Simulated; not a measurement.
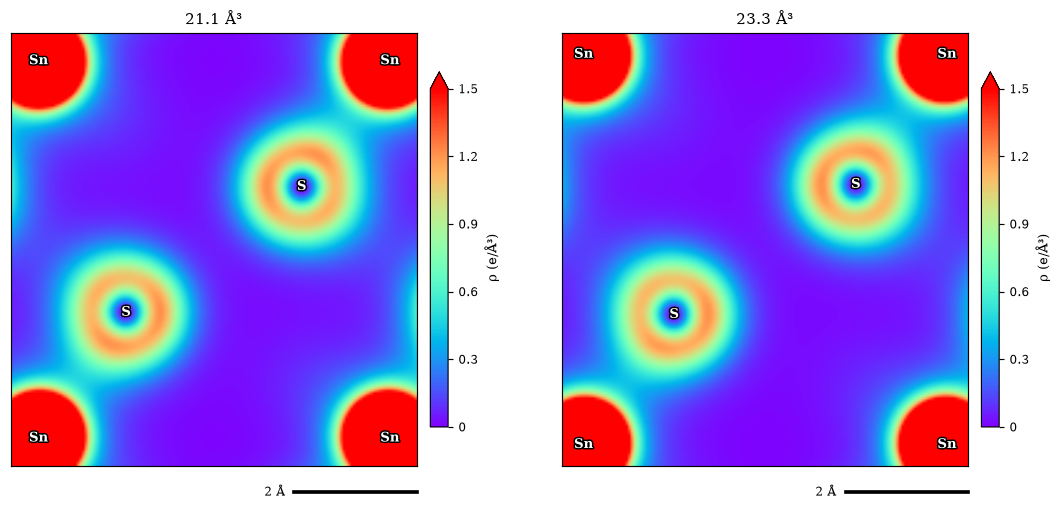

SnS₂. The valence charge density (pseudo) of cells scaled evenly to different volumes (given per atom above each panel), on the (110) plane of each (indices in the axes of the cell below), at one length scale and on one colour scale.

Level of theory: Kohn-Sham DFT of a periodic cell, PBE, built-in PAW.

In a PAW calculation such maps are meaningful between the atoms, not at the nuclei.

The largest cell:

```yaml
crystal:
  lattice:
    - [3.68689, 0.00000, 0.00000]
    - [-1.84344, 3.19294, 0.00000]
    - [0.00000, 0.00000, 5.94522]
  atoms:
    - { symbol: Sn, position: [0.00000, 0.00000, 0.00000] }
    - { symbol: S, position: [0.66667, 0.33333, 0.75000] }
    - { symbol: S, position: [0.33333, 0.66667, 0.25000] }
```

| volume (Å³/atom) | Sn–S contact in the plane (Å) | ρ at its midpoint (e/Å³) | pressure (GPa) | gap on the mesh (eV) | 
| --- | --- | --- | --- | --- |
| 21.09 | 2.510 | 0.494 | 10.8 | 1.60 | 
| 21.53 | 2.528 | ? | ? | ? | 
| 23.33 | 2.596 | 0.430 | 1.0 | 1.37 | 

### What values belong in the row with question marks?

Over the known rows ln ρ falls by 1.61 per Å of Sn–S distance (the line through the two), which gives 0.480 e/Å³ at 2.528 Å; the calculation gives 0.480 e/Å³. For the pressure, a straight line in volume between the neighbouring rows gives 8.9 GPa; the calculation gives 8.4, lower because pressure rises ever faster on compression. For the gap on the mesh, a straight line in volume between the neighbouring rows gives 1.55 eV; the calculation gives 1.55.

Cost: 3 timed runs behind this (PBE single point; inputs of 3 atoms) needed 2.3 to 2.7 s of wall time each, on one thread of Intel Xeon at 2.3 GHz. Launch command: `dft run input.yaml --threads 1 --pin off --max-ram 3584MiB --backend cpu --events-out ev --progress --plain --runs-dir out`. The hosts were shared, so the times are rough. The program was a development build.
